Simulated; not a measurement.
System: AlN, space group P6_3mc (No. 186).

The given structure:
```
CELL_PARAMETERS angstrom
-3.10667 0.00000 0.00000
-1.55333 -2.69045 0.00000
0.00000 0.00000 9.95681
ATOMIC_POSITIONS crystal
Al 0.33333 0.33333 0.90460
Al 0.33333 0.33333 0.40460
Al 0.66667 0.66667 0.15460
Al 0.66667 0.66667 0.65460
N 0.33333 0.33333 0.09540
N 0.33333 0.33333 0.59540
N 0.66667 0.66667 0.34540
N 0.66667 0.66667 0.84540
```

Calculation: rigid slide of a crystal across a plane by tilting cell vector c, one fault a cell, unrelaxed, by plane-wave density functional theory with PAW datasets, free energies less that of the undisturbed cell; scalar-relativistic. Level: r2SCAN, no spin polarisation.

- wave cutoff: 500 eV
- k mesh: 8×8×3
- occupations: Gaussian
- smearing width: 0.05 eV
- k shift: (0, 0, 0) (mesh steps)
- start: relaxed
- height of the cut: 0 (fraction of cell vector c)
- slip vector: (1, 0) (multiples of cell vectors a and b)

The points at slip 0.6, 0.7, 0.8 and 0.9 follow from computed ones by symmetry.

What does the calculation give for the fault energy, shear traction and gap on the k mesh against slip? The slip takes the values 0.0, 0.1, 0.2, 0.3, 0.4, 0.5, 0.6, 0.7, 0.8, 0.9.

The highest fault energy among the points, a lower bound to the barrier to rigid slip along this vector, is 3040 mJ/m² at slip 0.5; no local minimum, hence no metastable fault, shows among the points. The shear traction goes from 0.00 GPa at slip 0.0 to −15.12 GPa at 0.9, not monotonically, with a high of 31.18 GPa at 0.3 and a low of −31.18 GPa at 0.7. The gap on the k mesh stays open and runs from 4.880 eV at slip 0.0 to 4.741 eV at 0.9, with its least value, 3.792 eV, at 0.5. The spacing at cut is 1.9 Å.

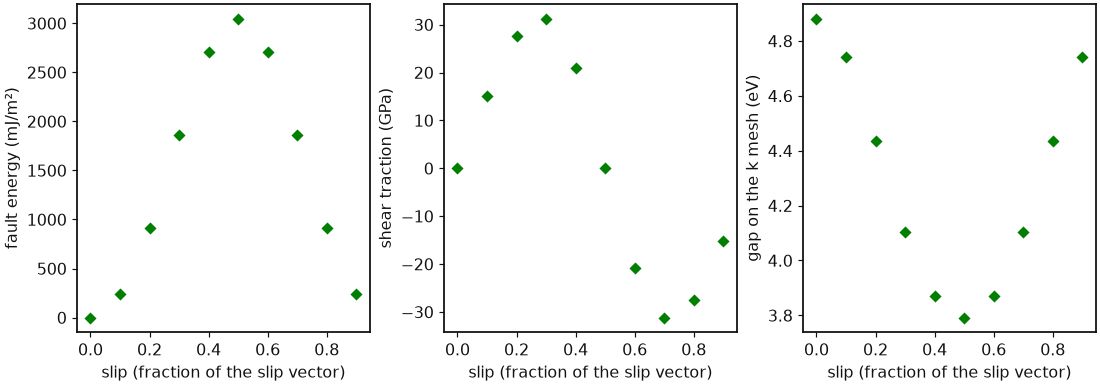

Caveats: odd k mesh can miss points on the zone edge.

Cost: 6 of the runs behind this (r2SCAN single point; inputs of 8 atoms) took 5.2 to 33 s of wall time each (median 22 s), on 2 threads of Arm Neoverse V1. Launch command: `dft run input.yaml --threads 2 --pin off --max-ram 5120MiB --backend cpu --events-out ev --progress --plain --runs-dir out`. The hosts were shared with other jobs. The program was a development build.
